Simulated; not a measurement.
System: AlGaN₂, space group P3m1 (No. 156).

Starting cell:
```
CELL_PARAMETERS angstrom
2.98997 0.00000 0.00000
-1.49498 2.58939 0.00000
0.00000 0.00000 4.83008
ATOMIC_POSITIONS crystal
Al 0.00000 0.00000 0.00041
Ga 0.66667 0.33333 0.49686
N 0.66667 0.33333 0.11190
N 0.00000 0.00000 0.62723
```

Calculation: optical phonons of an insulator on the approach to the zone centre along x, y and z with the field of polar modes, imaginary frequencies are negative; plane waves with PAW datasets. Level: LDA, no spin polarisation.

- wave cutoff: 420 eV
- k mesh: 12×12×6
- occupations: fixed
- pressure: 35 GPa

What does the calculation give for the polar optical modes, transverse and longitudinal, for each direction of approach to the zone centre?

Along x the polar lines lie at 482.7, 698.4, 713.3, 739.6, 794.0, 843.6, 957.6 cm⁻¹; along y the polar lines lie at 482.7, 698.4, 713.3, 739.6, 794.0, 843.6, 957.6 cm⁻¹; along z the polar lines lie at 698.4, 794.0, 827.5, 953.4 cm⁻¹ (lines above 2 % of the strongest).

```json
{"at": "x", "frequency (cm⁻¹)": "171.7", "degeneracy": "1", "dipole strength ((D/Å)²/amu)": "0.002"}
{"at": "x", "frequency (cm⁻¹)": "171.7", "degeneracy": "1", "dipole strength ((D/Å)²/amu)": "0.001"}
{"at": "x", "frequency (cm⁻¹)": "482.7", "degeneracy": "1", "dipole strength ((D/Å)²/amu)": "1.06"}
{"at": "x", "frequency (cm⁻¹)": "698.4", "degeneracy": "1", "dipole strength ((D/Å)²/amu)": "14.6"}
{"at": "x", "frequency (cm⁻¹)": "713.3", "degeneracy": "1", "dipole strength ((D/Å)²/amu)": "28.9"}
{"at": "x", "frequency (cm⁻¹)": "739.6", "degeneracy": "1", "dipole strength ((D/Å)²/amu)": "1.09"}
{"at": "x", "frequency (cm⁻¹)": "794.0", "degeneracy": "1", "dipole strength ((D/Å)²/amu)": "13.8"}
{"at": "x", "frequency (cm⁻¹)": "843.6", "degeneracy": "1", "dipole strength ((D/Å)²/amu)": "2.2"}
{"at": "x", "frequency (cm⁻¹)": "957.6", "degeneracy": "1", "dipole strength ((D/Å)²/amu)": "27.2"}
{"at": "y", "frequency (cm⁻¹)": "171.7", "degeneracy": "1", "dipole strength ((D/Å)²/amu)": "0.002"}
{"at": "y", "frequency (cm⁻¹)": "171.7", "degeneracy": "1", "dipole strength ((D/Å)²/amu)": "0.001"}
{"at": "y", "frequency (cm⁻¹)": "482.7", "degeneracy": "1", "dipole strength ((D/Å)²/amu)": "1.06"}
{"at": "y", "frequency (cm⁻¹)": "698.4", "degeneracy": "1", "dipole strength ((D/Å)²/amu)": "14.6"}
{"at": "y", "frequency (cm⁻¹)": "713.3", "degeneracy": "1", "dipole strength ((D/Å)²/amu)": "28.9"}
{"at": "y", "frequency (cm⁻¹)": "739.6", "degeneracy": "1", "dipole strength ((D/Å)²/amu)": "1.09"}
{"at": "y", "frequency (cm⁻¹)": "794.0", "degeneracy": "1", "dipole strength ((D/Å)²/amu)": "13.8"}
{"at": "y", "frequency (cm⁻¹)": "843.6", "degeneracy": "1", "dipole strength ((D/Å)²/amu)": "2.2"}
{"at": "y", "frequency (cm⁻¹)": "957.6", "degeneracy": "1", "dipole strength ((D/Å)²/amu)": "27.2"}
{"at": "z", "frequency (cm⁻¹)": "171.7", "degeneracy": "2", "dipole strength ((D/Å)²/amu)": "0.005"}
{"at": "z", "frequency (cm⁻¹)": "488.3", "degeneracy": "1", "dipole strength ((D/Å)²/amu)": "0.197"}
{"at": "z", "frequency (cm⁻¹)": "698.4", "degeneracy": "2", "dipole strength ((D/Å)²/amu)": "29.2"}
{"at": "z", "frequency (cm⁻¹)": "794.0", "degeneracy": "2", "dipole strength ((D/Å)²/amu)": "27.5"}
{"at": "z", "frequency (cm⁻¹)": "827.5", "degeneracy": "1", "dipole strength ((D/Å)²/amu)": "1.81"}
{"at": "z", "frequency (cm⁻¹)": "953.4", "degeneracy": "1", "dipole strength ((D/Å)²/amu)": "30.2"}
```

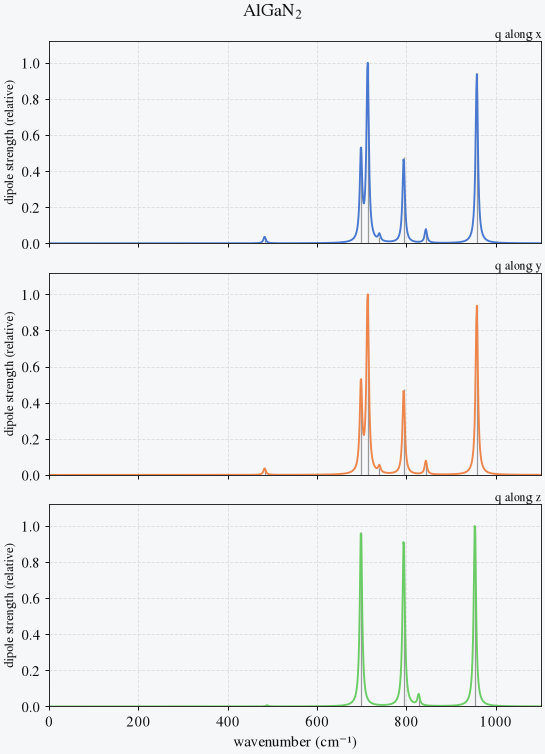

Lines are broadened by Lorentzians of 6.3 cm⁻¹ full width; each panel is scaled to its strongest line.

The LDA phonon run behind this took 2.5 min of wall time on one thread of Intel Xeon 6975P-C (Granite Rapids), with a peak memory of 1.3 GiB. Launch command: `dft run input.yaml --threads 1 --pin off --max-ram 3072MiB --backend cpu --events-out ev --progress --plain --runs-dir out`. The host was shared, so the time is rough. The program was a development build.
